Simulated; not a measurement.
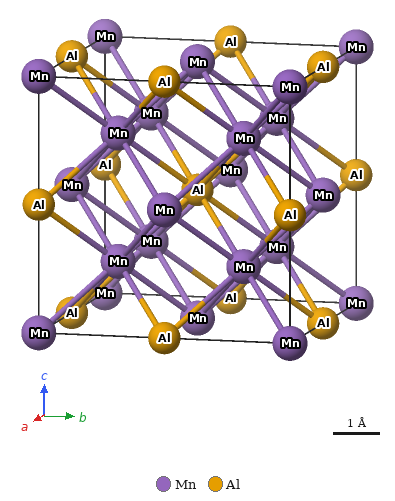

Phonons of crystalline Mn$_{3}$Al, space group Fm-3m (No. 225), at the zone centre. Style: ball-and-stick. Shown: the conventional cell (4 times the calculation's cell), slightly off an axis. Lengths and directions refer to the drawn axes.

Theory: DFT PBEsol, scalar-relativistic, plane waves, PAW. Settings: plane-wave cutoff 420 eV; k-point mesh 14 × 14 × 14; occupations gaussian; smearing width 0.15 eV; collinear spin.

Question: List the optical modes.

Answer: The calculation's cell holds 4 atoms, so there are 9 optical modes, in 3 levels. The optical modes span 2T₁u + T₂g. No level is unstable.

```
level  symmetry  frequency (cm⁻¹)         activity
    1       T₁u               152  infrared-active
    2       T₂g               273     Raman-active
    3       T₁u               380  infrared-active
```

The crystal is a metal, so free carriers screen the infrared response.

The displacement patterns (one member of each degenerate set):

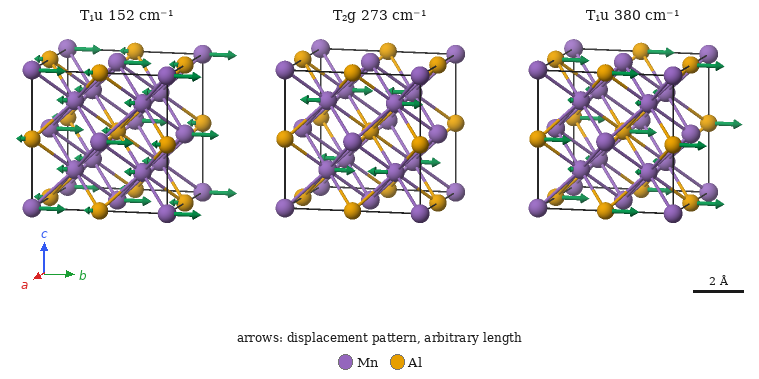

The PBEsol phonon run behind this took 3.5 min of wall time on 2 threads of Arm Neoverse V1, with a peak memory of 1.3 GiB. Launch command: `dft run input.yaml --threads 2 --pin off --max-ram 5120MiB --backend cpu --events-out ev --progress --plain --runs-dir out`. The host was shared, so the time is rough. The program was a development build.
